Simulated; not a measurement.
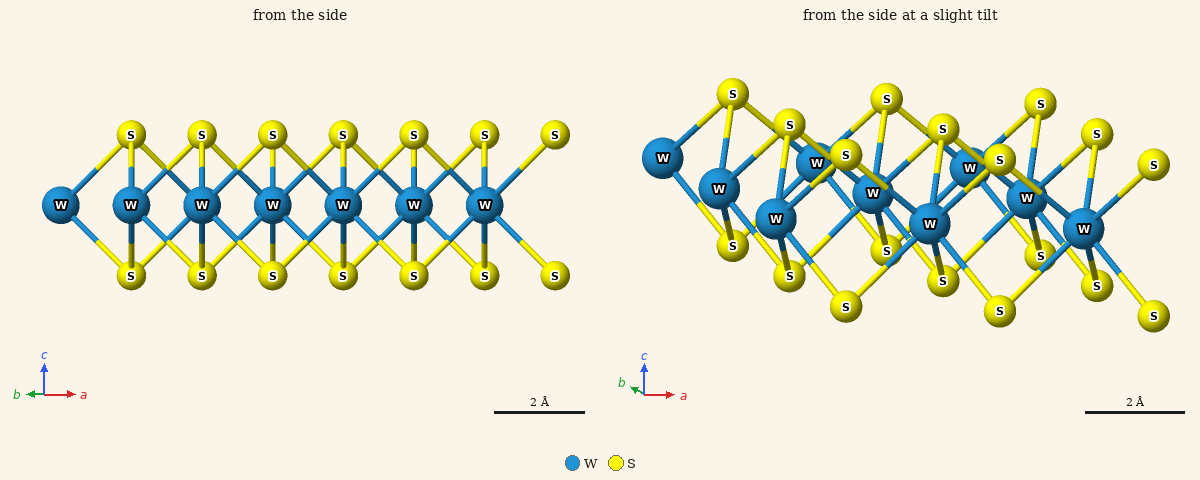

A ball-and-stick picture of a periodic sheet, seen from the side and from the side at a slight tilt. The surface normal points up in side views; the vacuum is left out. 3×3 cells are drawn in the plane, with atoms at the edges repeated.

The cell holds 1 W, 2 S.

### With which atoms do the two faces end?

The top face ends in S, the bottom face in S. The two faces are alike.

### Read the thickness off the scale bar.

About 3.1 Å from the lowest to the highest atom.

### What layers make up the slab, from top to bottom?

Three planes: S / W / S.

### What does the bonding look like?

The coordination shell of W holds six S in a trigonal prismatic arrangement at about 2.4 Å. The S atoms are each bonded to three W in a trigonal pyramidal arrangement at about 2.4 Å. Some metal-metal contacts may not be counted. The contacts within bonding distance build WS2 layers parallel to the surface.

The structure comes from a structure listed in the Materials Project. The cell was then strained or its atoms displaced on purpose. It was the input of a calculation with the program.

The PBEsol single point behind this (3 atoms in its input) took 13 s of wall time on one thread of Arm Neoverse V2, with a peak memory of 0.45 GiB. Command: `dft run input.yaml --threads 1 --pin off --max-ram 2560MiB --backend cpu --events-out ev --progress --plain --runs-dir out`. The host was shared, so the time is rough. The program was a development build.
